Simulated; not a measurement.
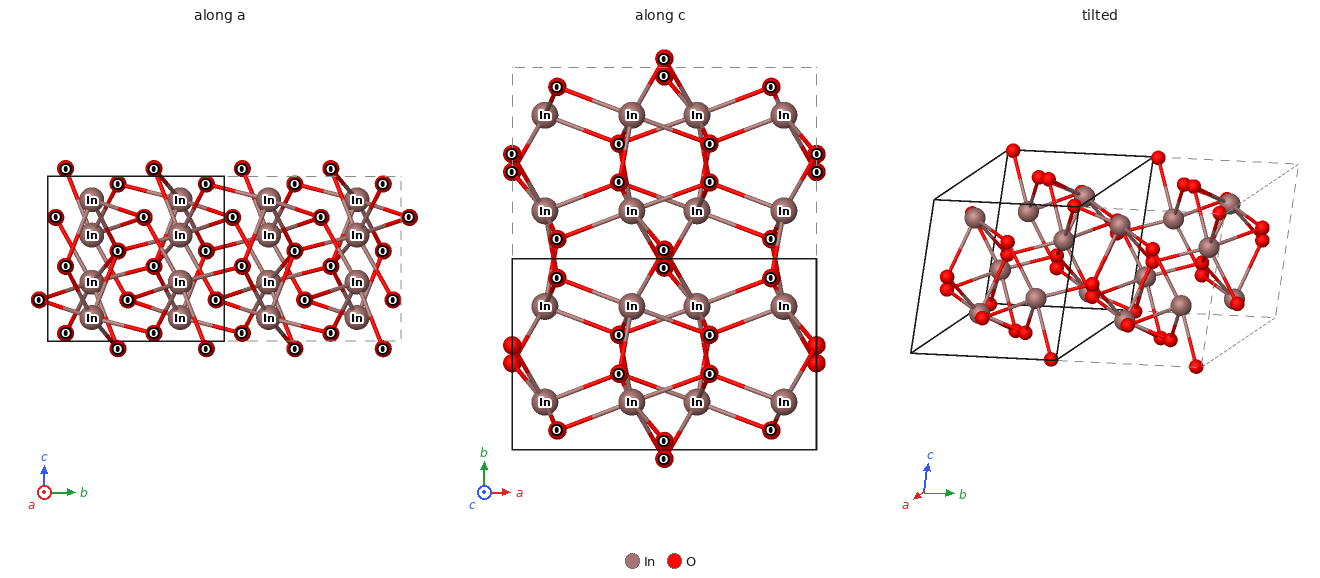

Ball-and-stick representation of a periodic structure, projected along the a axis, along the c axis and slightly off an axis. Shown are 1×2×1 repeats of the conventional unit cell, one of them outlined in solid lines. Cell: a = 10.373 Å, b = 5.508 Å, c = 6.077 Å, α = 90.00°, β = 122.36°, γ = 90.00°.

Formula: In$_{2}$O$_{3}$. The symmetry is that of C2/c (No. 15), on a base-centred monoclinic lattice. One cell contains 8 In, 12 O, 20 atoms in all. Each In atom has six O at about 2.1 to 2.4 Å around it. The coordination shell of O holds four In at about 2.1 to 2.4 Å. Some metal-metal contacts may not be counted. The bonds build a three-dimensional framework.

The initial geometry was a structure as deposited in the Crystallography Open Database. The cell was then strained or its atoms displaced on purpose. It was run through an electronic-structure code as a DFT input.

At this level of theory the cell isn't at rest (stretched, at -18 GPa), so its distances can differ from those at equilibrium, the more so the softer the solid.

Timing: the r2SCAN single point behind this (10 atoms in its input) needed 21 s on 2 threads of Intel Xeon Platinum 8488C (Sapphire Rapids), with a peak memory of 1.1 GiB. The host was shared, and the program was a development build.
